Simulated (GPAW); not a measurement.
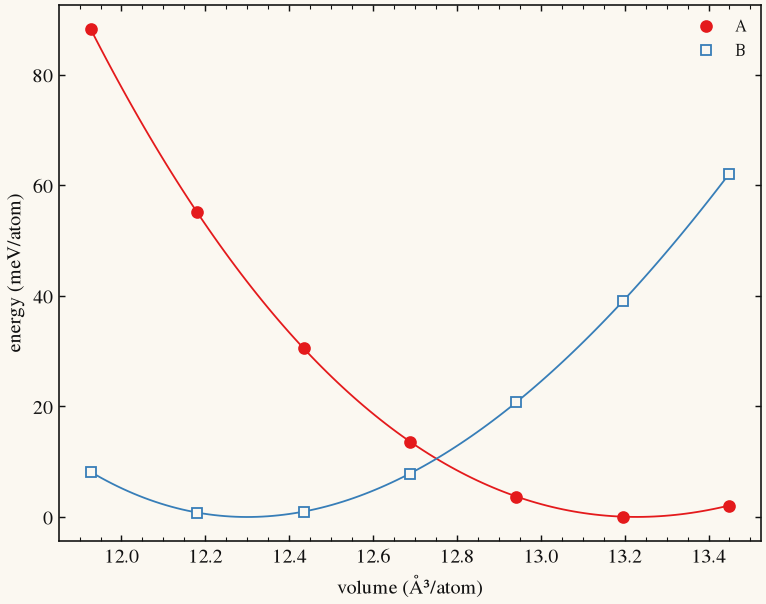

The figure compares two calculations of the energy against volume, each curve from its own zero. The first is for KTaO₃, space group Pm-3m (No. 221).

The cell holds 5 atoms.

Method: PAW DFT in plane waves, on a grid or in atomic orbitals, no spin polarisation; energies at scaled volumes of the given cell, shape and fractions fixed, counted from the fit's minimum, third-order Birch-Murnaghan fit (GPAW 26.7.0). Level: LDA.

| setting | value |
| --- | --- |
| k mesh | 6×6×6 |
| occupations | Fermi–Dirac |
| smearing width | 0.05 eV |
| potentials | GPAW PAW data sets (gpaw data 1.2.1) |
| wave cutoff | 800 eV |
| program settings | basis pw |

In the second, the level changes from LDA to BEEF-vdW.

> Which of A and B is the second calculation, and what did the change do?

A. The equilibrium volume rises from 12.30 to 13.23 Å³/atom (+7.6 %) and the bulk modulus falls from 218 to 184 GPa (−16 %).

V0 and the bulk modulus come from third-order Birch–Murnaghan fits.

Wall times with 5 atoms in the input: LDA equation of state, 2.7 min; BEEF-vdW equation of state, 3 min. They ran on one thread of Intel Xeon 6975P-C (Granite Rapids). The times give a sense of scale, and aren't a controlled comparison. The hosts were shared with other jobs, which can slow a run.
